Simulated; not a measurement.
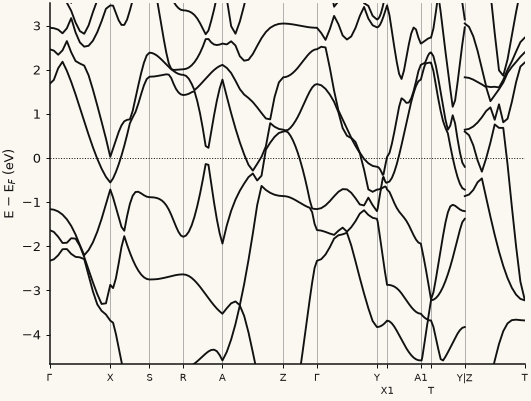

Band structure. Energies are counted from the Fermi level.

System: TiSi, space group Amm2, 2 atoms in the primitive cell.

```cif
data_structure
_symmetry_space_group_name_H-M 'Amm2'
_symmetry_Int_Tables_number 38
_cell_length_a 3.7989
_cell_length_b 3.6134
_cell_length_c 4.2790
_cell_angle_alpha 90.000
_cell_angle_beta 90.000
_cell_angle_gamma 90.000
_cell_volume 58.74
loop_
_atom_site_label
_atom_site_type_symbol
_atom_site_symmetry_multiplicity
_atom_site_Wyckoff_symbol
_atom_site_fract_x
_atom_site_fract_y
_atom_site_fract_z
_atom_site_occupancy
Ti1 Ti 2 a 0.00000 0.50000 0.54484 1
Si1 Si 2 b 0.50000 0.50000 0.05666 1
```

PBEsol, Ti d U = 1 eV, built-in PAW, no spin polarisation, no spin-orbit coupling, 7×10×10 k mesh, 420 eV cutoff, Fermi-Dirac smearing of 0.05 eV.

Question: Is there a gap at the Fermi level?

Answer: A metal: bands cross the Fermi level along this path.

Question: Which levels at A lie nearest to the Fermi level?

Answer: At A the nearest levels lie 1.94 eV below and 1.78 eV above the Fermi level.

The PAW data sets were made with another functional. The cell is at −3 GPa in this functional. The cell comes from a database of computed structures, and whether it is the stable form of this composition wasn't checked. Bands are joined in order of energy, so crossings between the computed points show as kinks or gaps. In reduced coordinates of the cell that was run, X is (0, 0.428, −0.428), S is (0, 0, −0.5), R is (−0.5, 0, −0.5), A is (−0.5, 0.428, −0.428), Z is (−0.5, 0, 0), Y is (0, −0.5, −0.5), X1 is (0, −0.428, −0.572), A1 is (−0.5, −0.428, −0.572) and T is (−0.5, −0.5, −0.5).

Cost: the PBEsol+U band structure behind this (2 atoms in its input) needed 5.9 s on 2 threads of Arm Neoverse V2, with a peak memory of 0.35 GiB. Launch command: `dft run input.yaml --threads 2 --pin off --max-ram 5632MiB --backend cpu --events-out ev --progress --plain --runs-dir out`. The host was shared with other jobs. The program was a development build.
